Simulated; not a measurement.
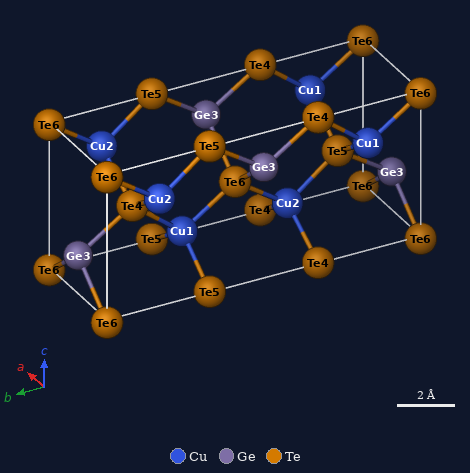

The structure as given in the input (ball-and-stick view of the cell 2 times as large as that of the calculation, set on its symmetry axes, seen at an oblique angle; atoms are numbered from 1 in the order of the input). Near neighbours in the crystal (not all of them lie inside the picture): Cu has 4 Te at 2.55 to 2.57 Å; Ge has 4 Te at 2.61 to 2.72 Å; Te has 3 Cu at 2.55 to 2.57 Å and 1 Ge at 2.61 Å; Te has 2 Cu at 2.57 Å and 2 Ge at 2.72 Å.

Single-point calculation, with input and output: Cu$_{2}$GeTe$_{3}$

System: Cu$_{2}$GeTe$_{3}$ (Imm2, 6 atoms in the cell).
Method: DFT PBE, scalar-relativistic, plane waves, PAW, no spin polarisation.

The structure derives from a Materials Project entry. Figures and captions count atoms from 1; the log counts them from 0 in places.

**Input file**
```yaml
crystal:
  lattice:
    - [-2.1483918021, 6.3225790112, 2.9585205689]
    - [2.1483918021, -6.3225790112, 2.9585205689]
    - [2.1483918021, 6.3225790112, -2.9585205689]
  atoms:
    - { symbol: Cu, position: [0.90453863, 0.73670748, 0.16783115] }
    - { symbol: Cu, position: [0.56887633, 0.73670748, 0.83216885] }
    - { symbol: Ge, position: [0.26214694, 0.76214694, 0.5] }
    - { symbol: Te, position: [0.33235438, 0.00506262, 0.32729176] }
    - { symbol: Te, position: [0.67777086, 0.00506262, 0.67270824] }
    - { symbol: Te, position: [0.98131287, 0.98131287, 0.0] }
basis:
  ecutwfc: 420
  ecutrho_ratio: 4
kpoints:
  mp_grid: { grid: [8, 8, 8] }
hamiltonian:
  xc: pbe
scf:
  occupations: { method: gaussian, width: 0.05 }
output:
  forces: true
  stress: true
  eigenvalues: true
```

Launch command:
```bash
dft run input.yaml --threads 8 --pin off --max-ram 15360MiB --backend cpu --events-out ev --progress --plain --runs-dir out
```

**The program's output**
```
basis.fft_grid_basis auto: the FFT boxes are laid along the combinations [[1, 1, 0], [0, 1, 1], [0, 0, 1]] of the cell's own vectors, 5.917, 4.297 and 7.304 Å long. The dense box has 40×30×50 points. Along the cell's own vectors, as sized, it would have 50×50×50, 2.08 times as many. Of the 4 symmetry operations that the crystal satisfies within crystal.symmetry.tolerance (time reversal apart; of a slab, those that keep its plane) the dense box along the cell's own vectors carries 4, and the one as laid loses 3 of those. basis.fft_grid_basis: typed keeps the cell's own vectors: state it where this run's energies or levels are differenced outside the engine with another run's, or held beside a run that keeps those vectors.
Engine: dft, aarch64-unknown-linux-gnu
Pseudopotentials: kind: paw
Pseudopotential: Cu, paw, valence charge 19, recommended cutoff 420 eV (normal), Cu.paw
Pseudopotential: Ge, paw, valence charge 14, recommended cutoff 420 eV (normal), Ge.paw
Pseudopotential: Te, paw, valence charge 16, recommended cutoff 420 eV (normal), Te.paw
Functional definition: PBE
  parameter kappa = 0.804
  parameter beta = 0.06672455060314922
  exchange = pbe_x(kappa = kappa, mu = beta*pi^2/3)
  correlation = pbe_c(beta = beta)
Crystal: 6 atoms, lattice volume = 160.747 Å³
Basis set: ecut = 420 eV, 3127 PW (Γ), FFT grids on a1+a2, a2+a3, a3, exchange–correlation on 80×60×100 points (8 copies of the dense FFT grid, shifted against one another)
Bands: 60, of which v1, the nominal top of the filled ones, is band 50 counted from 1 (49 counted from 0)
Symmetry: 4 space group operations
Space group: Imm2 (ITA 44), of the structure as read, at distance tolerance 5.4e-5 Å
k-points: 95 of 512 (time reversal used)
Non-local potential: Cu, projectors of the file, l = 0: 3, l = 1: 2, l = 2: 3, l = 3: 1
Non-local potential: Ge, projectors of the file, l = 0: 2, l = 1: 2, l = 2: 3, l = 3: 1
Non-local potential: Te, projectors of the file, l = 0: 2, l = 1: 2, l = 2: 2, l = 3: 2
PAW form: soft (Blöchl's): semilocal exchange-correlation on the pseudo side does not see the compensation charge
PAW one-centre angular grid: Cu, 590 points (default); XC on 64 Gauss nodes
PAW one-centre angular grid: Ge, 590 points (default); XC on 64 Gauss nodes
PAW one-centre angular grid: Te, 590 points (default); XC on 64 Gauss nodes
Initial density: superposition of atomic densities (neutral atoms: chi_scale 0, normalization atom), corrected by the library's trained network
Initial wavefunctions: pseudopotential atomic-orbital guess
Functional: x = pbe(κ = 0.804, μ = 0.2195149727645171), c = pbe(β = 0.06672455060314922)
SCF iter   1: F=—  HF=-38485.738352 eV  |F-HF|=—  |Δ(HF+E_count)|=         —  Δρ=1.10e-3  dr2=1.92e-3  ethr=1.77e-3  ⟨swp⟩=6.6  Hψ=21989  notcnv=0  defer=108
preconditioner: auto → LDOS  [metal: Δε(μ)=0.034 eV  Ē_g=8.193 eV  σ=0.050 eV  W_gap=0.35  n_scr=38 (ndim 8)  ℏωp=19.4 eV  f_vac=0.115  D(μ)=1.00/eV (n_scr^D=2)  β→1.0]
SCF iter   2: F=—  HF=-38485.738944 eV  |F-HF|=—  |Δ(HF+E_count)|=   5.92e-4  Δρ=6.94e-4  dr2=8.81e-4  ethr=1.92e-6  ⟨swp⟩=3.0  Hψ=12385  notcnv=0  defer=254
SCF iter   3: F=—  HF=-38485.738827 eV  |F-HF|=—  |Δ(HF+E_count)|=   1.16e-4  Δρ=7.00e-4  dr2=5.28e-4  ethr=8.81e-7  ⟨swp⟩=2.8  Hψ=9883  notcnv=0  defer=254
SCF iter   4: F=—  HF=-38485.738749 eV  |F-HF|=—  |Δ(HF+E_count)|=   7.81e-5  Δρ=1.50e-4  dr2=4.81e-5  ethr=5.28e-7  ⟨swp⟩=2.0  Hψ=6610  notcnv=0  defer=254
SCF iter   5: F=—  HF=-38485.738745 eV  |F-HF|=—  |Δ(HF+E_count)|=   4.04e-6  Δρ=8.83e-5  dr2=9.02e-6  ethr=4.81e-8  ⟨swp⟩=2.2  Hψ=7337  notcnv=0  defer=254
SCF iter   6: F=—  HF=-38485.738744 eV  |F-HF|=—  |Δ(HF+E_count)|=   1.38e-6  Δρ=1.87e-5  dr2=4.66e-7  ethr=9.02e-9  ⟨swp⟩=2.0  Hψ=6613  notcnv=0  defer=254
SCF iter   7: F=-38485.738744 eV  HF=-38485.738744 eV  |F-HF|=6.61e-9  |Δ(HF+E_count)|=   8.43e-8  Δρ=3.38e-6  dr2=1.60e-8  ethr=1.00e-10  ⟨swp⟩=11.3  Hψ=27517  notcnv=0
SCF 1 converged in 7 iterations: F = -38485.738744 eV  dr2 = 1.60e-8
  greatest PAW one-centre occupation: 1.000 electrons in one spin orbital (limit 2), on the Cu atom at site 1 (counted from 0), in its partial waves of l = 0
SCF converged after 7 iterations
Free energy (F): -38485.738744 eV
Harris-Foulkes:  -38485.738744 eV  (|F-HF|=6.61e-9)
Internal energy: -38485.737405 eV  (E = F + TS)
E sigma→0 (E₀):  -38485.738074 eV
Entropy (-TS):   -0.001339 eV (-0.223 meV/atom)
Fermi energy:    8.961246 eV
--- Per-component energies (eV) ---
  E_band       = -1949.800541
  E_kinetic    = 1252.554765
  E_local      = -17964.429643  (includes V_loc(G=0)·N_el)
  E_nonlocal   = 277.483941
  E_hartree    = 8731.469419
  E_xc         = -625.206873
  E_vxc        = -605.030072  (∫ρ·V_xc dr)
  E_paw        = -19342.089707  (= ΣΔE_a)
  E_vpaw       = -2373.333733  (= ΣTr[D̂ρ^β])
  E_aug_tail   = 0.000314  (compensation charges beyond the density's cutoff)
  E_ewald      = -10815.519621
  E_smearing   = -0.001339  (= −TS)
  E_closure    = -0.000000  (closes the sum)
  Σ components = -38485.738744   (vs F -38485.738744, Δ=0.00e0)
--- Forces (eV/Å), atoms counted from 1 ---
  atom   1  Cu     0.00000000    -0.00876922     0.03135664
  atom   2  Cu     0.00000000     0.00876922     0.03135664
  atom   3  Ge     0.00000000     0.00000000    -0.12953395
  atom   4  Te     0.00000000    -0.12178008     0.04009099
  atom   5  Te     0.00000000     0.12178008     0.04009099
  atom   6  Te     0.00000000     0.00000000    -0.01337228
  max |Σ_I F_I| component: 1.10e-5 eV/Å
--- Stress (GPa, compression-positive) ---
        1.666543       0.000000       0.000000
        0.000000       1.846454       0.000000
        0.000000       0.000000       1.734262
  P = ⅓ Tr σ = 1.7491 GPa (17.491 kbar)
--- Band table (eV; the first three rows and the last of 95) ---
  k-point 0: bands = ["-103.4037", "-103.4036", "-60.8078", "-60.8077", "-60.7988", "-60.7988", "-60.7687", "-60.7686", "-28.5160", "-28.5089", "-28.4135", "-28.3650", "-28.3418", "-28.1517", "-28.1513", "-28.0992", "-28.0992", "-28.0989", "-28.0986", "-27.9738", "-27.9729", "-27.9724", "-27.9716", "-16.4347", "-16.4336", "-16.4092", "-16.4056", "-16.3966", "-4.1672", "-2.5456", "-2.3420", "0.7830", "4.1257", "4.1481", "4.5404", "5.2370", "5.4545", "5.5129", "5.5390", "5.5718", "6.3474", "6.4144", "6.4362", "6.5265", "6.5918", "6.7207", "7.6428", "8.4583", "8.9943", "9.1131", "9.1894", "10.5046", "11.2499", "11.6415", "12.2121", "12.2947", "13.7063", "15.1740", "15.2055", "15.5544"]
  k-point 1: bands = ["-103.4037", "-103.4036", "-60.8078", "-60.8077", "-60.7988", "-60.7988", "-60.7687", "-60.7686", "-28.5158", "-28.5090", "-28.4135", "-28.3650", "-28.3418", "-28.1517", "-28.1513", "-28.0993", "-28.0991", "-28.0989", "-28.0986", "-27.9736", "-27.9727", "-27.9724", "-27.9717", "-16.4349", "-16.4333", "-16.4091", "-16.4057", "-16.3965", "-4.0716", "-2.5314", "-2.3261", "0.7323", "4.1032", "4.2287", "4.6182", "5.0723", "5.3177", "5.4749", "5.5113", "5.5260", "6.3383", "6.3690", "6.4123", "6.4538", "6.6724", "6.7002", "7.3725", "8.1493", "8.6646", "8.8308", "9.4866", "10.8411", "11.3804", "11.8377", "12.8295", "12.8987", "13.5710", "14.3031", "14.5250", "15.1190"]
  k-point 2: bands = ["-103.4037", "-103.4036", "-60.8078", "-60.8077", "-60.7988", "-60.7988", "-60.7687", "-60.7686", "-28.5153", "-28.5091", "-28.4136", "-28.3650", "-28.3417", "-28.1516", "-28.1511", "-28.0994", "-28.0991", "-28.0989", "-28.0988", "-27.9731", "-27.9727", "-27.9723", "-27.9719", "-16.4355", "-16.4325", "-16.4091", "-16.4059", "-16.3965", "-3.7977", "-2.4953", "-2.3300", "0.5817", "3.9992", "4.3988", "4.6866", "4.7719", "5.1036", "5.4554", "5.4948", "5.5271", "6.2622", "6.3234", "6.4154", "6.4235", "6.6951", "6.7846", "6.9766", "7.4354", "7.8678", "8.4090", "9.9280", "11.3327", "11.6060", "11.9519", "12.9968", "13.4056", "13.6692", "13.8431", "14.5689", "14.8777"]
  k-point 94: bands = ["-103.4036", "-103.4036", "-60.8077", "-60.8077", "-60.7988", "-60.7988", "-60.7687", "-60.7686", "-28.5160", "-28.5089", "-28.4135", "-28.3650", "-28.3418", "-28.1522", "-28.1508", "-28.0998", "-28.0988", "-28.0987", "-28.0987", "-27.9738", "-27.9728", "-27.9723", "-27.9716", "-16.4347", "-16.4336", "-16.4092", "-16.4056", "-16.3966", "-3.8729", "-3.0768", "-2.3748", "1.0677", "4.1531", "4.8666", "4.9652", "5.2337", "5.3527", "5.4202", "5.4721", "5.6729", "6.1037", "6.3753", "6.3882", "6.4121", "6.8890", "7.1707", "7.1805", "7.8766", "8.1550", "8.9361", "9.0361", "10.2544", "11.1964", "11.6617", "12.6172", "12.7860", "12.8971", "14.1786", "14.4649", "14.5490"]
```

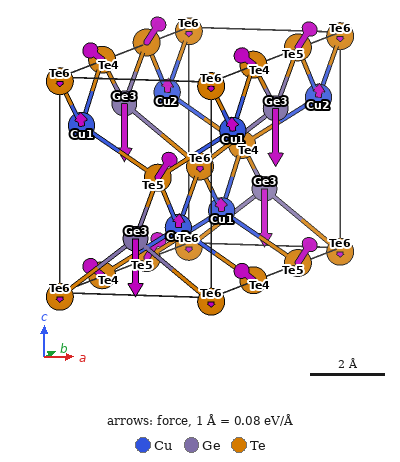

Forces on the atoms as pink arrows (ball-and-stick view of the cell 2 times as large as that of the calculation, set on its symmetry axes, seen slightly off an axis; atoms are numbered from 1 in the order of the input). The largest act on Ge3 (0.13 eV/Å); Te4, Te5 (0.13 eV/Å). The geometry is not a stationary point of this energy.

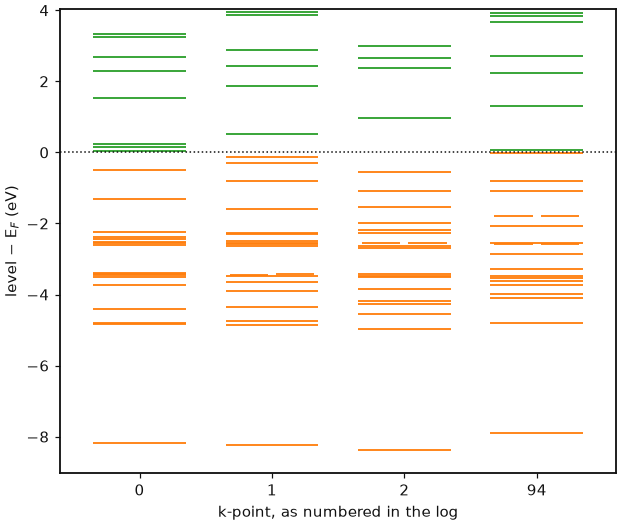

Kohn–Sham levels near the Fermi level (dotted) at the few k-points that the log prints; levels within 0.02 eV of each other stand side by side. The system is metallic on the full mesh.

**Results in brief**

| quantity | value |
| --- | --- |
| outcome | converged |
| space group (tolerance 0.01 Å) | Imm2 (44) |
| electrons treated | 100 |
| free energy | −38485.7387 eV |
| Fermi energy | 8.961 eV |
| gap on the k-point mesh | none (metallic) |
| pressure | 1.75 GPa |
| largest force (length of the vector) | 0.130 eV/Å |
| hardware | 8 threads of Arm Neoverse V1, 24 GiB of memory available, shared host |
| wall time | 13 s (CPU time 1.7 min) |
| peak memory | 1.1 GiB |
